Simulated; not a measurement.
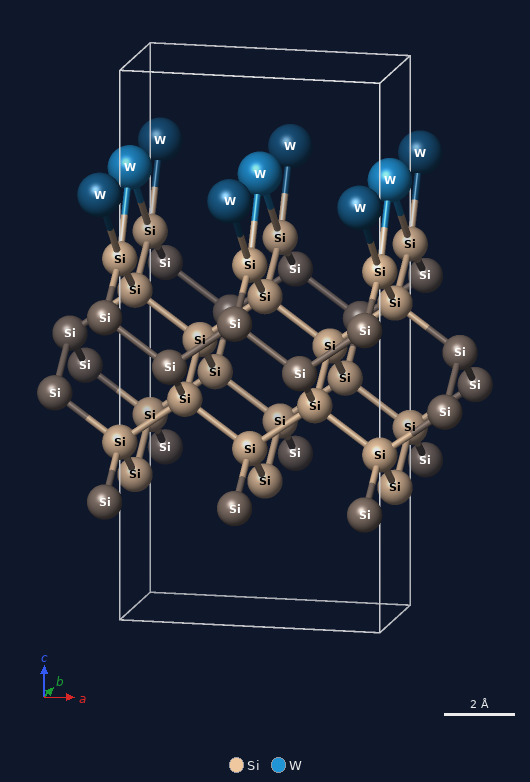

Figure 1. The starting structure (ball-and-stick view of the 2 × 1 repeat of the cell, with the vacuum cut short, seen slightly off an axis; neighbours outside the cell are drawn fainter). An atom can appear more than once, as a periodic image.

Geometry relaxation of WSi6 (part 1 of 3)

System: WSi6 (slab, 7 atoms in the cell).
Method: DFT PBEsol, scalar-relativistic, plane waves, PAW, spin-polarised.

The structure derives from an entry of the Crystallography Open Database. The input holds or restrains some coordinates. It belongs to a series of runs on one base structure; here: W over the place (0/6, 2/6) of the surface cell, its height relaxed. Figures and captions count atoms from 1; the log counts them from 0 in places.

### What the program printed
```
Engine: dft, x86_64-unknown-linux-gnu
Pseudopotentials: kind: paw
Pseudopotential: Si, paw, valence charge 4, recommended cutoff 420 eV (normal), Si.paw
Pseudopotential: W, paw, valence charge 14, recommended cutoff 420 eV (normal), W.paw
Functional definition: PBEsol
  exchange = pbesol_x
  correlation = pbesol_c
Crystal: 7 atoms, lattice volume = 380.648 Å³
Basis set: ecut = 420 eV, 7511 PW (Γ), exchange–correlation on 54×54×360 points (8 copies of the dense FFT grid, shifted against one another)
Bands: 28, of which v1, the nominal top of the filled ones, is band 19 counted from 1 (18 counted from 0)
Symmetry: 2 space group operations
k-points: 25 of 64 (time reversal used)
Non-local potential: Si, projectors of the file, l = 0: 2, l = 1: 2, l = 2: 2
Non-local potential: W, projectors of the file, l = 0: 3, l = 1: 2, l = 2: 2, l = 3: 1
PAW form: soft (Blöchl's): semilocal exchange-correlation on the pseudo side does not see the compensation charge
PAW frozen core: Si, regenerated for the run's functional, and the local potential with it (the file was generated under x = pbe(κ = 0.804, μ = 0.2195149727645171), c = pbe(β = 0.06672455060314922))
PAW frozen core: W, regenerated for the run's functional, and the local potential with it (the file was generated under x = pbe(κ = 0.804, μ = 0.2195149727645171), c = pbe(β = 0.06672455060314922))
PAW one-centre angular grid: Si, 110 points (default); XC on 64 Gauss nodes
PAW one-centre angular grid: W, 590 points (default); XC on 64 Gauss nodes
Initial density: superposition of atomic densities (neutral atoms: chi_scale 0, normalization atom)
Starting moments: Σ|m| = 4 μB on 1 of 7 sites
Initial wavefunctions: pseudopotential atomic-orbital guess
Functional: x = pbesol(κ = 0.804, μ = 0.12345679012345678), c = pbesol(β = 0.046)
SCF iter   1: F=—  HF=-13976.691105 eV  |F-HF|=—  |Δ(HF+E_count)|=         —  Δρ=1.54e-2 (↑1.54e-2 ↓1.33e-2)  dr2=2.06e1  dr2_m=8.06e-2  M=3.828 μB ∫|m|=4.097 μB  β_m=1.00  ethr=3.10e-3  p=0.000 e·Å  D=9.00e-7 V/Å  ΔV_dip=-0.00 eV  dr2_dipole=9.49e0  V_vac-E_F(+/−)=5.91/5.91 eV  ⟨swp⟩=9.5  Hψ=8945  notcnv=0
Mixer restart at iter 1: flushing history
efield: sawtooth ramp at fractional position 0.9875 (placed from the atoms, in the widest stretch of the axis that holds none; the zero of the levels goes with the place), width 0.0400; the density the first Hamiltonian is built on has a dipole p = 0.000 e·Å; the dipole correction subtracts the counter field D = 9.00e-7 V/Å, which shifts the + side's vacuum level by -0.00 eV against the − side's; the planar-averaged density in the ramp window peaks in size at 1.0e-6 e/Å³
preconditioner: auto → LDOS  [metal: Δε(μ)=0.007 eV  Ē_g=6.512 eV  σ=0.050 eV  W_gap=0.08  n_scr=42 (ndim 8)  ℏωp=10.4 eV  f_vac=0.479  D(μ)=6.18/eV (n_scr^D=34)]
spin=Collinear: LDOS preconditioning applied to the charge; magnetization (m = ρ↑ − ρ↓) channel mixes plain (no charge-response kernel on spin).
SCF iter   2: F=—  HF=-13976.075031 eV  |F-HF|=—  |Δ(HF+E_count)|=   6.16e-1  Δρ=9.72e-3 (↑9.64e-3 ↓9.72e-3)  dr2=1.22e1  dr2_m=2.50e-3  M=3.884 μB ∫|m|=4.218 μB  β_m=0.57  ethr=3.10e-3  p=0.027 e·Å  D=1.26e-2 V/Å  ΔV_dip=-0.33 eV  dr2_dipole=5.70e0  V_vac-E_F(+/−)=5.51/5.84 eV  ⟨swp⟩=2.0  Hψ=2019  notcnv=0  defer=94
density mixer auto → msr1: a metal under ldos (density of states about μ 1.02 of a free-electron gas's, 42 screened modes)
SCF iter   3: F=—  HF=-13975.272328 eV  |F-HF|=—  |Δ(HF+E_count)|=   8.03e-1  Δρ=6.08e-3 (↑6.08e-3 ↓4.91e-3)  dr2=2.19e-1  dr2_m=9.36e-2  M=3.880 μB ∫|m|=4.380 μB  β_m=0.70  ethr=3.10e-3  p=0.120 e·Å  D=5.69e-2 V/Å  ΔV_dip=-1.47 eV  dr2_dipole=1.04e-1  V_vac-E_F(+/−)=4.16/5.63 eV  ⟨swp⟩=3.6  Hψ=2873  notcnv=0  defer=150
SCF iter   4: F=—  HF=-13975.388096 eV  |F-HF|=—  |Δ(HF+E_count)|=         —  Δρ=1.97e-3 (↑1.97e-3 ↓1.56e-3)  dr2=1.98e-2  dr2_m=9.63e-3  M=3.873 μB ∫|m|=4.334 μB  β_m=0.70  ethr=5.75e-4  p=0.108 e·Å  D=5.13e-2 V/Å  ΔV_dip=-1.32 eV  dr2_dipole=5.43e-3  V_vac-E_F(+/−)=4.29/5.61 eV  ⟨swp⟩=3.3  Hψ=2815  notcnv=0  defer=149
SCF iter   5: F=—  HF=-13975.410112 eV  |F-HF|=—  |Δ(HF+E_count)|=   2.20e-2  Δρ=6.37e-4 (↑6.37e-4 ↓5.53e-4)  dr2=6.05e-3  dr2_m=9.97e-4  M=3.854 μB ∫|m|=4.296 μB  β_m=0.83  ethr=5.21e-5  p=0.108 e·Å  D=5.11e-2 V/Å  ΔV_dip=-1.32 eV  dr2_dipole=2.74e-3  V_vac-E_F(+/−)=4.25/5.57 eV  ⟨swp⟩=2.6  Hψ=2380  notcnv=0  defer=150
SCF iter   6: F=—  HF=-13975.415563 eV  |F-HF|=—  |Δ(HF+E_count)|=   5.45e-3  Δρ=3.21e-4 (↑3.21e-4 ↓2.38e-4)  dr2=1.65e-3  dr2_m=2.00e-4  M=3.839 μB ∫|m|=4.275 μB  β_m=0.85  ethr=1.59e-5  p=0.108 e·Å  D=5.13e-2 V/Å  ΔV_dip=-1.32 eV  dr2_dipole=8.61e-4  V_vac-E_F(+/−)=4.21/5.53 eV  ⟨swp⟩=2.1  Hψ=2033  notcnv=0  defer=150
SCF iter   7: F=—  HF=-13975.416502 eV  |F-HF|=—  |Δ(HF+E_count)|=   9.38e-4  Δρ=1.47e-4 (↑1.35e-4 ↓1.47e-4)  dr2=3.61e-4  dr2_m=5.91e-5  M=3.823 μB ∫|m|=4.257 μB  β_m=0.90  ethr=4.34e-6  p=0.107 e·Å  D=5.10e-2 V/Å  ΔV_dip=-1.32 eV  dr2_dipole=1.00e-4  V_vac-E_F(+/−)=4.20/5.52 eV  ⟨swp⟩=2.4  Hψ=2145  notcnv=0  defer=150
SCF iter   8: F=—  HF=-13975.416671 eV  |F-HF|=—  |Δ(HF+E_count)|=   1.69e-4  Δρ=6.11e-5 (↑6.11e-5 ↓5.63e-5)  dr2=2.02e-5  dr2_m=1.03e-5  M=3.813 μB ∫|m|=4.249 μB  β_m=0.94  ethr=9.50e-7  p=0.108 e·Å  D=5.12e-2 V/Å  ΔV_dip=-1.32 eV  dr2_dipole=3.34e-6  V_vac-E_F(+/−)=4.19/5.51 eV  ⟨swp⟩=2.0  Hψ=2147  notcnv=0  defer=150
SCF iter   9: F=—  HF=-13975.416702 eV  |F-HF|=—  |Δ(HF+E_count)|=   3.04e-5  Δρ=2.36e-5 (↑2.36e-5 ↓1.89e-5)  dr2=1.34e-5  dr2_m=9.07e-7  M=3.806 μB ∫|m|=4.244 μB  β_m=0.87  ethr=5.32e-8  p=0.107 e·Å  D=5.11e-2 V/Å  ΔV_dip=-1.32 eV  dr2_dipole=5.23e-6  V_vac-E_F(+/−)=4.19/5.51 eV  ⟨swp⟩=2.2  Hψ=2355  notcnv=0  defer=150
SCF iter  10: F=—  HF=-13975.416703 eV  |F-HF|=—  |Δ(HF+E_count)|=   1.48e-6  Δρ=1.08e-5 (↑1.08e-5 ↓7.59e-6)  dr2=1.25e-5  dr2_m=1.59e-7  M=3.805 μB ∫|m|=4.243 μB  β_m=0.87  ethr=3.53e-8  p=0.108 e·Å  D=5.11e-2 V/Å  ΔV_dip=-1.32 eV  dr2_dipole=6.89e-6  V_vac-E_F(+/−)=4.19/5.51 eV  ⟨swp⟩=2.5  Hψ=2118  notcnv=0  defer=150
SCF iter  11: F=-13975.416697 eV  HF=-13975.416703 eV  |F-HF|=6.73e-6  |Δ(HF+E_count)|=   2.95e-7  Δρ=4.18e-6 (↑4.18e-6 ↓3.88e-6)  dr2=4.54e-6  dr2_m=1.74e-8  M=3.804 μB ∫|m|=4.243 μB  ethr=2.63e-8  p=0.108 e·Å  D=5.12e-2 V/Å  ΔV_dip=-1.32 eV  dr2_dipole=2.34e-6  V_vac-E_F(+/−)=4.19/5.51 eV  ⟨swp⟩=19.7  Hψ=13442  notcnv=0
SCF 1 converged in 11 iterations: F = -13975.416697 eV  dr2 = 4.54e-6
  greatest PAW one-centre occupation: 1.000 electrons in one spin orbital (limit 2), on the W atom at site 6 (counted from 0), in its partial waves of l = 0
relax step   1: F+E_penalty+E_count = -13975.41669667 eV  Δ(F+E_penalty+E_count) = +0.000e0 eV  max|allowed force component| = 2.076e0 eV/Å  Δτ_max = 0.0000 Å  (11 SCF iters, dr2 threshold 1.00e-5 eV, accepted)
Initial density: handed on by an earlier stage of this run
Starting moments: Σ|m| = 4 μB on 1 of 7 sites; this step starts from the density that it was given
Initial wavefunctions: those handed on with the density
iter 1 solved again at ethr=5.07e-4 eV; its pass at ethr=3.10e-3 eV (dr2=1.93e-1 eV) is discarded
SCF iter   1: F=—  HF=-13975.550632 eV  |F-HF|=—  |Δ(HF+E_count)|=         —  Δρ=1.07e-2 (↑1.07e-2 ↓1.02e-2)  dr2=1.20e-1  dr2_m=3.71e-1  M=3.648 μB ∫|m|=4.047 μB  β_m=1.00  ethr=5.07e-4  p=0.108 e·Å  D=5.12e-2 V/Å  ΔV_dip=-1.32 eV  dr2_dipole=4.20e-2  V_vac-E_F(+/−)=4.17/5.49 eV  ⟨swp⟩=1.2  Hψ=5972  notcnv=0  defer=147
efield: sawtooth ramp at fractional position 0.9875 (handed on by an earlier solve), width 0.0400; the density the first Hamiltonian is built on has a dipole p = 0.108 e·Å; the dipole correction subtracts the counter field D = 5.12e-2 V/Å, which shifts the + side's vacuum level by -1.32 eV against the − side's; the planar-averaged density in the ramp window peaks in size at 9.1e-7 e/Å³
eigensolver tolerance schedule: the retry pair's looser diagonalisation over-reported the residual by 0.60 of it (diagonalisation noise at 0.13 of the residual, at the tolerance the schedule requests for it); recorded, not acted on — ethr = c·dr2/N_el stays at c = 1.0e-1
preconditioner: auto → LDOS  [metal: Δε(μ)=0.005 eV  Ē_g=6.150 eV  σ=0.050 eV  W_gap=0.06  n_scr=42 (ndim 8)  ℏωp=10.4 eV  f_vac=0.493  D(μ)=3.37/eV (n_scr^D=10)]
spin=Collinear: LDOS preconditioning applied to the charge; magnetization (m = ρ↑ − ρ↓) channel mixes plain (no charge-response kernel on spin).
SCF iter   2: F=—  HF=-13975.798139 eV  |F-HF|=—  |Δ(HF+E_count)|=   2.48e-1  Δρ=1.63e-3 (↑1.63e-3 ↓1.27e-3)  dr2=5.88e-2  dr2_m=2.39e-3  M=3.621 μB ∫|m|=4.033 μB  β_m=0.32  ethr=3.16e-4  p=0.112 e·Å  D=5.30e-2 V/Å  ΔV_dip=-1.37 eV  dr2_dipole=3.06e-2  V_vac-E_F(+/−)=4.13/5.50 eV  ⟨swp⟩=3.6  Hψ=2892  notcnv=0  defer=159
density mixer auto → msr1: a metal under ldos (density of states about μ 1.11 of a free-electron gas's, 42 screened modes)
SCF iter   3: F=—  HF=-13975.798707 eV  |F-HF|=—  |Δ(HF+E_count)|=   5.68e-4  Δρ=9.29e-4 (↑7.45e-4 ↓9.29e-4)  dr2=2.18e-2  dr2_m=7.83e-4  M=3.633 μB ∫|m|=4.053 μB  β_m=0.50  ethr=1.55e-4  p=0.115 e·Å  D=5.44e-2 V/Å  ΔV_dip=-1.40 eV  dr2_dipole=1.20e-2  V_vac-E_F(+/−)=4.11/5.51 eV  ⟨swp⟩=1.7  Hψ=1673  notcnv=0  defer=159
SCF iter   4: F=—  HF=-13975.799817 eV  |F-HF|=—  |Δ(HF+E_count)|=   1.11e-3  Δρ=2.72e-4 (↑2.58e-4 ↓2.72e-4)  dr2=6.84e-4  dr2_m=1.86e-4  M=3.659 μB ∫|m|=4.088 μB  β_m=0.58  ethr=5.73e-5  p=0.115 e·Å  D=5.48e-2 V/Å  ΔV_dip=-1.41 eV  dr2_dipole=2.24e-4  V_vac-E_F(+/−)=4.12/5.53 eV  ⟨swp⟩=1.5  Hψ=1477  notcnv=0  defer=159
SCF iter   5: F=—  HF=-13975.800292 eV  |F-HF|=—  |Δ(HF+E_count)|=   4.75e-4  Δρ=1.17e-4 (↑1.03e-4 ↓1.17e-4)  dr2=7.92e-5  dr2_m=3.64e-5  M=3.664 μB ∫|m|=4.099 μB  β_m=0.71  ethr=1.80e-6  p=0.115 e·Å  D=5.44e-2 V/Å  ΔV_dip=-1.40 eV  dr2_dipole=1.10e-5  V_vac-E_F(+/−)=4.13/5.54 eV  ⟨swp⟩=2.1  Hψ=1930  notcnv=0  defer=159
SCF iter   6: F=-13975.800279 eV  HF=-13975.800344 eV  |F-HF|=6.50e-5  |Δ(HF+E_count)|=   5.23e-5  Δρ=4.18e-5 (↑4.18e-5 ↓2.05e-5)  dr2=5.35e-5  dr2_m=2.05e-6  M=3.667 μB ∫|m|=4.105 μB  ethr=2.08e-7  p=0.114 e·Å  D=5.41e-2 V/Å  ΔV_dip=-1.40 eV  dr2_dipole=1.98e-5  V_vac-E_F(+/−)=4.15/5.54 eV  ⟨swp⟩=19.3  Hψ=15091  notcnv=0
SCF 2 converged in 6 iterations: F = -13975.800279 eV  dr2 = 5.35e-5
[... from here on the iterations of each SCF are left out, up to the last one ...]
relax step   2: F+E_penalty+E_count = -13975.80027949 eV  Δ(F+E_penalty+E_count) = -3.836e-1 eV  max|allowed force component| = 1.792e0 eV/Å  Δτ_max = 0.1950 Å  (6 SCF iters, dr2 threshold 1.00e-4 eV, accepted)
efield: sawtooth ramp at fractional position 0.9875 (handed on by an earlier solve), width 0.0400; the density the first Hamiltonian is built on has a dipole p = 0.114 e·Å; the dipole correction subtracts the counter field D = 5.41e-2 V/Å, which shifts the + side's vacuum level by -1.40 eV against the − side's; the planar-averaged density in the ramp window peaks in size at 1.0e-6 e/Å³
eigensolver tolerance schedule: the retry pair's looser diagonalisation over-reported the residual by 0.47 of it (diagonalisation noise at 0.10 of the residual, at the tolerance the schedule requests for it); recorded, not acted on — ethr = c·dr2/N_el stays at c = 1.0e-1
preconditioner: auto → LDOS  [metal: Δε(μ)=0.027 eV  Ē_g=6.219 eV  σ=0.050 eV  W_gap=0.29  n_scr=42 (ndim 8)  ℏωp=10.4 eV  f_vac=0.500  D(μ)=2.83/eV (n_scr^D=8)]
spin=Collinear: LDOS preconditioning applied to the charge; magnetization (m = ρ↑ − ρ↓) channel mixes plain (no charge-response kernel on spin).
density mixer auto → msr1: a metal under ldos (density of states about μ 1.14 of a free-electron gas's, 42 screened modes)
SCF 3 converged in 7 iterations: F = -13976.079191 eV  dr2 = 2.94e-5
relax step   3: F+E_penalty+E_count = -13976.07919123 eV  Δ(F+E_penalty+E_count) = -2.789e-1 eV  max|allowed force component| = 9.531e-1 eV/Å  Δτ_max = 0.1950 Å  (7 SCF iters, dr2 threshold 1.00e-4 eV, accepted)
efield: sawtooth ramp at fractional position 0.9875 (handed on by an earlier solve), width 0.0400; the density the first Hamiltonian is built on has a dipole p = 0.114 e·Å; the dipole correction subtracts the counter field D = 5.41e-2 V/Å, which shifts the + side's vacuum level by -1.40 eV against the − side's; the planar-averaged density in the ramp window peaks in size at 1.0e-6 e/Å³
preconditioner: auto → LDOS  [metal: Δε(μ)=0.003 eV  Ē_g=6.299 eV  σ=0.050 eV  W_gap=0.03  n_scr=42 (ndim 8)  ℏωp=10.4 eV  f_vac=0.507  D(μ)=5.63/eV (n_scr^D=16)]
spin=Collinear: LDOS preconditioning applied to the charge; magnetization (m = ρ↑ − ρ↓) channel mixes plain (no charge-response kernel on spin).
density mixer auto → msr1: a metal under ldos (density of states about μ 1.24 of a free-electron gas's, 42 screened modes)
SCF 4 converged in 9 iterations: F = -13976.124636 eV  dr2 = 8.32e-7
```

Run time: the PBEsol relaxation behind this (7 atoms in its input) took 17 min (wall time) on one thread of Intel Xeon at 2.5 GHz (Skylake/Cascade Lake), with a peak memory of 0.84 GiB. Launch command: `dft run input.yaml --threads 1 --pin off --max-ram 2560MiB --backend cpu --events-out ev --progress --plain --runs-dir out`. The host was shared with other jobs. The program was a development build.
